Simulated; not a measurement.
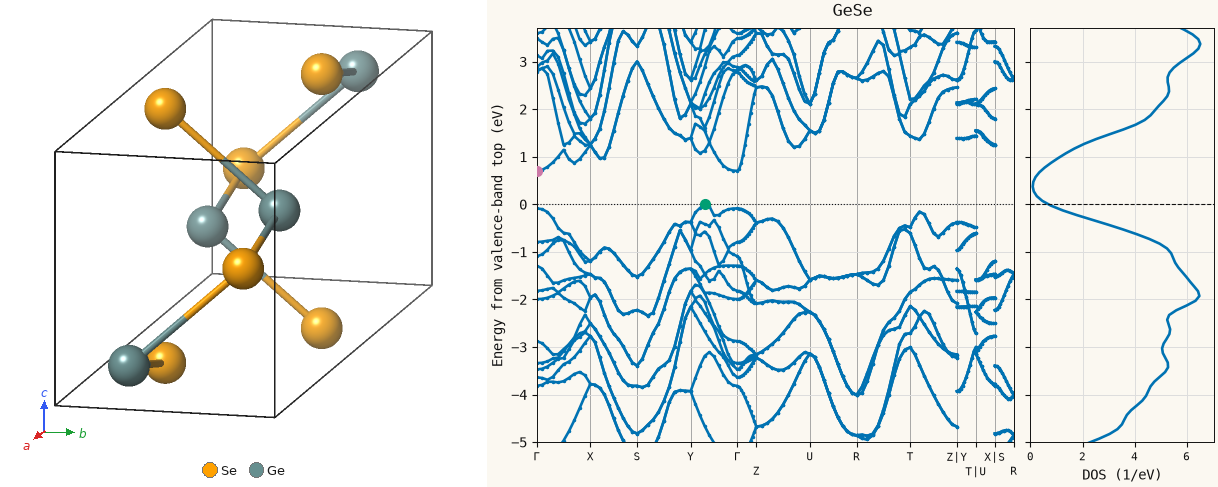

What does this figure show?

Band structure and density of states of GeSe, space group Pnma (No. 62), 8 atoms in the cell (a = 10.79 Å, b = 3.82 Å, c = 4.38 Å, α = 90.00°, β = 90.00°, γ = 90.00°), beside the structure. Level of theory: rPW86-PBE, built-in PAW, no spin polarisation, no spin-orbit coupling, 3×7×6 k mesh, 420 eV cutoff, Fermi-Dirac smearing of 0.05 eV. Energies are counted from the top of the valence band. The DOS curve is built from the levels of the k mesh with Gaussians 0.55 eV wide, which also blur the band edges; ripples of that width can come from the mesh.

The bands leave a gap. The gap along this path is 0.70 eV and indirect, from the valence-band top between Y and Γ to the conduction-band bottom at Γ; the smallest direct gap is 0.79 eV, at Γ. At Γ the top valence band lies only 0.09 eV lower. The top valence band spans 1.6 eV and the lowest conduction band 2.3 eV. The direct gaps are 2.44 eV at X, 1.77 eV at Y and 4.12 eV at R.

Spin-orbit coupling is left out, which matters for Se and Ge. The PAW data sets were made with another functional. LDA, GGA and most meta-GGA functionals understate gaps. The cell is at 7 GPa in this functional. In reduced coordinates of the cell that was run, X is (0, 0.5, 0), S is (0, 0.5, 0.5), Y is (0, 0, 0.5), Z is (0.5, 0, 0), U is (0.5, 0.5, 0), R is (0.5, 0.5, 0.5) and T is (0.5, 0, 0.5).

Time and hardware: the rPW86-PBE band structure behind this (8 atoms in its input) took 44 s (wall time) on 2 threads of Arm Neoverse V2, with a peak memory of 1 GiB. Command: `dft run input.yaml --threads 2 --pin off --max-ram 5120MiB --backend cpu --events-out ev --progress --plain --runs-dir out`. The host was shared with other jobs. The program was a development build.
